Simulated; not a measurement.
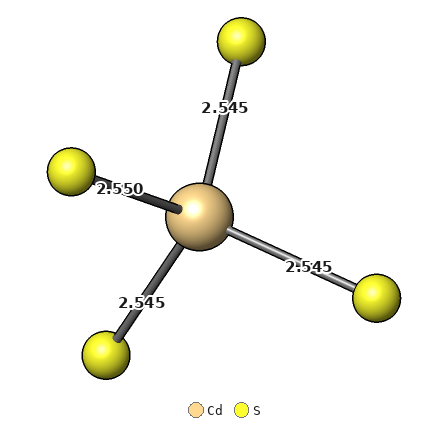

The surroundings of site Cd1 (at 0.333, 0.667, 0.999) in CdS (P6_3mc, No. 186), with bond lengths in Å.

The cell is taken from a calculation's input that goes back to an entry of the Crystallography Open Database (an earlier step may have relaxed or displaced it).

```xyz
4
Lattice="4.1646 0.0000 0.0000 -2.0823 3.6067 0.0000 0.0000 0.0000 6.7660" Properties=species:S:1:pos:R:3 pbc="T T T"
Cd    0.0000    2.4044    6.7594
Cd    2.0823    1.2022    3.3765
S     0.0000    2.4044    2.5438
S     2.0823    1.2022    5.9268
```

Bond valence s = exp((R0 − d)/b), R0 fitted to published crystal structures with b = 0.37 Å; R0 in Å: Cd2+–S 2.282.

Question: Calculate the bond-valence sum of Cd1 from the bonds drawn.

Answer: 3 × 0.491 + 1 × 0.485 = 1.96 v.u., against a formal valence of 2: a close match.

Question: And over the whole structure?

Answer:
```
site              x, y, z  formal valence  bond-valence sum  difference
 Cd1  0.333, 0.667, 0.999              +2              1.97       -0.03
  S1  0.333, 0.667, 0.376              −2              1.97       -0.03
```

These sums include all anions within 5 Å. The global instability index (root mean square of the differences over all atoms) is 0.03 v.u.: little strain. The cell was not relaxed for this table, and a volume that is off by a few per cent shifts all sums together.

Run time: the HSE06 single point behind this (4 atoms in its input) took 37 s on 4 threads of Arm Neoverse N1, with a peak memory of 1.5 GiB. The command was `dft run input.yaml --threads 4 --pin off --max-ram 3686MiB --backend cpu --events-out ev --progress --plain --runs-dir out`. The host was shared, and the program was a development build.
